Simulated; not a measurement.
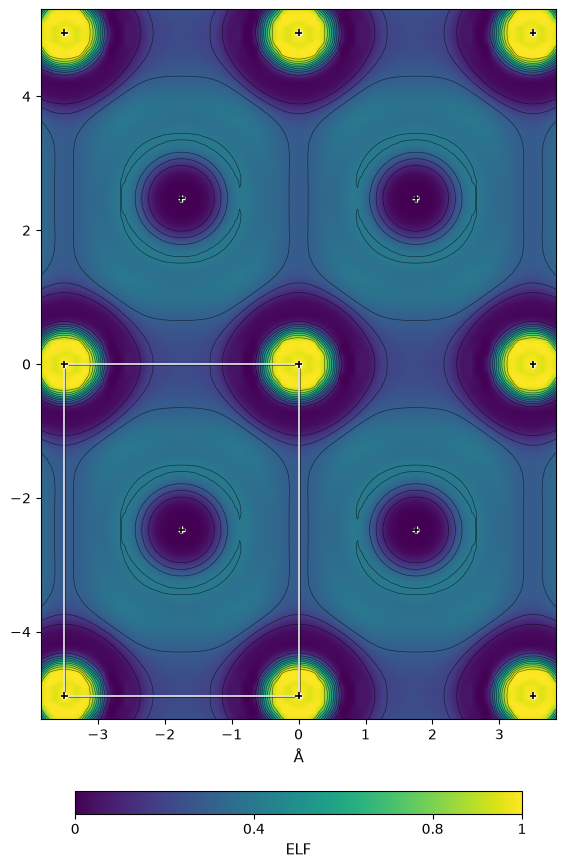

The electron localisation function on a plane through atoms (crosses mark nuclei in the plane).

All numbers below come from DFT PBE, scalar-relativistic, plane waves, PAW.

Candidates:
A. ZnCu₂SnS₄, a = 5.43 Å, b = 5.43 Å, c = 10.85 Å, α = 90.00°, β = 90.00°, γ = 90.00°. Space group I-4; not relaxed (largest force 0.6 eV/Å); computed pressure about 2 GPa in this cell; computed without spin polarisation.
B. KCrSe₂, a = 3.80 Å, b = 3.80 Å, c = 22.18 Å, α = 90.00°, β = 90.00°, γ = 120.00°. Space group R-3m; spin-polarised.
C. LiPb, a = 3.50 Å, b = 3.50 Å, c = 3.50 Å, α = 90.00°, β = 90.00°, γ = 90.00°. Space group Pm-3m; changed on purpose from its base cell (volume × 0.94); computed pressure about 2 GPa in this cell; computed without spin polarisation.

> Which candidate gave the map?

Candidate C: LiPb on the (11̄0) plane of the conventional cell, which holds Li and Pb. Li–Pb (3.03 Å): the ELF is about 0.40 at the midpoint.

Timing: 3 timed runs behind this (inputs of 2 to 8 atoms) needed 3.6 s to 2.9 min of wall time each, on one thread of Intel Xeon Platinum 8259CL (Skylake/Cascade Lake) or Intel Xeon Platinum 8488C (Sapphire Rapids), where recorded. Some hosts were shared with other jobs. The program was a development build.
